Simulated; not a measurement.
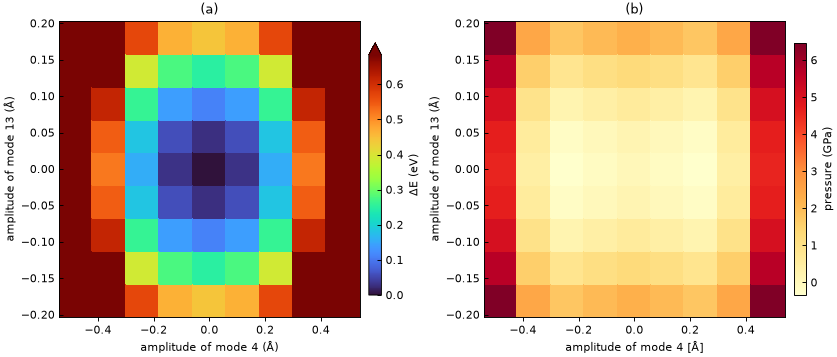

Cu₂O (Pn-3m, No. 224; 6 atoms in the cell). 
- The energy is mapped over two normal modes frozen in (zone-centre modes of the 6-atom cell of this scan).
- First axis: amplitude of mode 4 (65 cm⁻¹), largest displacement. Second axis: amplitude of mode 13 (482 cm⁻¹), largest displacement.
- Nothing is relaxed (the cell and all other modes fixed).
- The scan uses a 9 × 9 grid; 41 points were computed and 40 follow by symmetry.
- Points are written as (first, second).
- Energies are in eV per cell, from the lowest grid point.
- The band gap closes in part of the range.
- Level of theory: DFT PBE+U, scalar-relativistic, plane waves, PAW. Settings: cutoff 520 eV, k-mesh 6×6×6, gaussian smearing 0.05 eV, U_eff Cu 4 eV, no spin polarisation.

Panel (a) is the energy and panel (b) the computed pressure on the same grid.

The picture shows one coloured cell a grid point, one colour for all values above the top of the scale.

How does the pressure vary over the map, and what is it at the lowest grid point?

Answer. It runs from −0.3 GPa at (−0.24 Å, 0.000 Å) to 6.5 GPa at (−0.48 Å, −0.181 Å). At the lowest grid point, (0.00 Å, 0.000 Å), it is 0.0 GPa.

PAW datasets: the set soft_1.

The run behind this (6 atoms in its input) took 22 min on 4 threads of Arm Neoverse N1. The command was `dft run input.yaml --threads 4 --pin off --max-ram 8192MiB --backend cpu --events-out ev --progress --plain --runs-dir out`. The host was shared with other jobs. The program was a development build.
